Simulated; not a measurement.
System: SiO₂, space group I-42d (No. 122).

Input file:
```
crystal:
  lattice:
    - [-2.4289805501, 2.4289805501, 3.6629364921]
    - [2.4289805501, -2.4289805501, 3.6629364921]
    - [2.4289805501, 2.4289805501, -3.6629364921]
  atoms:
    - { symbol: Si, position: [0.0, 0.0, 0.0] }
    - { symbol: Si, position: [0.75, 0.25, 0.5] }
    - { symbol: O, position: [0.9929021943, 0.625, 0.8679021943] }
    - { symbol: O, position: [0.375, 0.2429021943, 0.3679021943] }
    - { symbol: O, position: [0.7570978057, 0.125, 0.1320978057] }
    - { symbol: O, position: [0.875, 0.0070978057, 0.6320978057] }
basis:
  ecutwfc: 420
kpoints:
  mp_grid: { grid: [8, 8, 8] }
hamiltonian:
  xc: pbe
scf:
  occupations: { method: fixed }
output:
  eigenvalues: true
phonons:
  method: dfpt
  dielectric: true
  rigid_motions: translations
  eigenvectors: true
```

Launched with:
```bash
dft run input.yaml --threads 2 --pin off --max-ram 7168MiB --backend cpu --events-out ev --progress --plain --runs-dir out
```

How it was computed, with an electronic-structure code: harmonic phonon frequencies at the zone centre with atoms at rest in the given cell, without the long-range term of polar modes, the three translations left out, imaginary frequencies are negative; plane waves with PAW datasets, Γ-centred k mesh. Level: PBE, no spin polarisation.

wave cutoff 420 eV; k mesh 8×8×8; occupations fixed; pressure 2 GPa; phonon method linear response.

What does the calculation give for the zone-centre optical phonon frequencies (the three acoustic modes are left out)?

No frequency is imaginary, so the structure is stable to these displacements (zone-boundary modes weren't tested here). The highest mode lies at 1069.9 cm⁻¹ (without the field of polar modes). The optical modes lie at 157.9 (×2), 357.8, 376.0, 423.8, 429.5, 450.5 (×2), 755.8, 772.8 (×2), 1026.8, 1040.0 (×2), 1069.9 cm⁻¹.

| frequency (cm⁻¹) |
| --- |
| 157.9 |
| 157.9 |
| 357.8 |
| 376.0 |
| 423.8 |
| 429.5 |
| 450.5 |
| 450.5 |
| 755.8 |
| 772.8 |
| 772.8 |
| 1026.8 |
| 1040.0 |
| 1040.0 |
| 1069.9 |

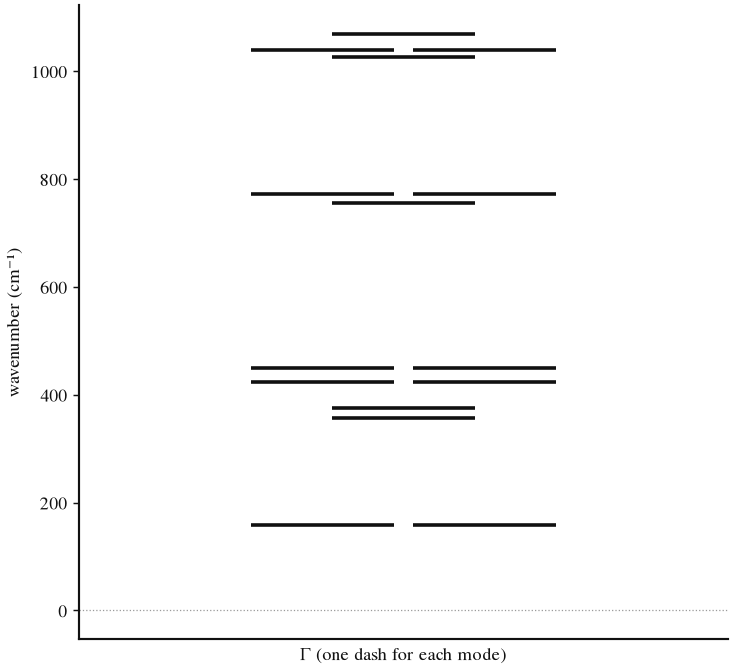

The PBE phonon run behind this needed 3.7 min (wall time) on 2 threads of Arm Neoverse V2, with a peak memory of 2 GiB. The host was shared, and the program was a development build.
